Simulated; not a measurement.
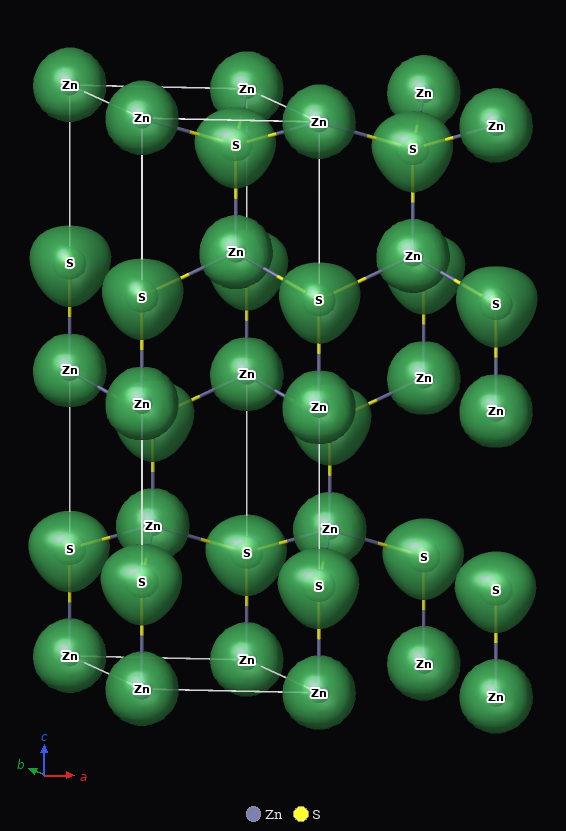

The picture shows: ZnS. Isosurface of the valence pseudo-density at 0.8 e/Å³ (green), seen slightly off an axis. Sticks mark near contacts.

Space group P6₃mc.

All numbers below come from Kohn-Sham DFT of a periodic cell, PBE with D4, built-in PAW.

Input

```
crystal:
  lattice:
    - [3.7710355586, 0.0, 0.0]
    - [-1.8855177793, 3.2658125923, 0.0]
    - [0.0, 0.0, 12.3507900682]
  atoms:
    - { symbol: Zn, position: [0.6666666667, 0.3333333333, 0.75] }
    - { symbol: Zn, position: [0.3333333333, 0.6666666667, 0.25] }
    - { symbol: Zn, position: [0.0, 0.0, 0.5] }
    - { symbol: Zn, position: [0.0, 0.0, 0.0] }
    - { symbol: S, position: [0.6666666667, 0.3333333333, 0.9375] }
    - { symbol: S, position: [0.3333333333, 0.6666666667, 0.4375] }
    - { symbol: S, position: [0.0, 0.0, 0.6875] }
    - { symbol: S, position: [0.0, 0.0, 0.1875] }
hamiltonian:
  xc: pbe
  pseudopotentials: { kind: paw }
  dispersion: d4
kpoints:
  mp_grid: { grid: [8, 8, 3] }
scf:
  occupations: { method: fermi_dirac, width: 0.05 }
output:
  forces: true
  stress: true
  eigenvalues: true
  write_density: true
  write_potential: true
  elf: true
  volumetric_format: npy
```

Launched as:

```sh
dft run input.yaml --threads 2 --pin off --max-ram 5120MiB --backend cpu --events-out ev --progress --plain --runs-dir out
```

Below, planes, directions and counts refer to the conventional cell (a = 3.77 Å, b = 3.77 Å, c = 12.35 Å, α = 90.00°, β = 90.00°, γ = 120.00°).

Question: Which contacts does the surface bridge?

Answer: At this value the density breaks into separate islands; it holds about 60 % of the electrons treated as valence. It bridges none of the near contacts. It is pinched off along the shortest Zn–S (2.31 Å) contacts. On the grid the lowest density along these lines, outside the cores, is 0.5 e/Å³ (Zn–S, 2.31 Å).

Question: Metal or insulator at this level of theory?

Answer: It is gapped, with a Kohn–Sham gap of 2.3 eV at the computed k-points (the band edges may lie off the mesh, which would make the gap smaller).

Run time: the PBE+D4 single point behind this (8 atoms in its input) took 28 s of wall time on 2 threads of Intel Xeon at 2.5 GHz (Skylake/Cascade Lake), with a peak memory of 0.45 GiB. The host was shared with other jobs. The program was a development build.
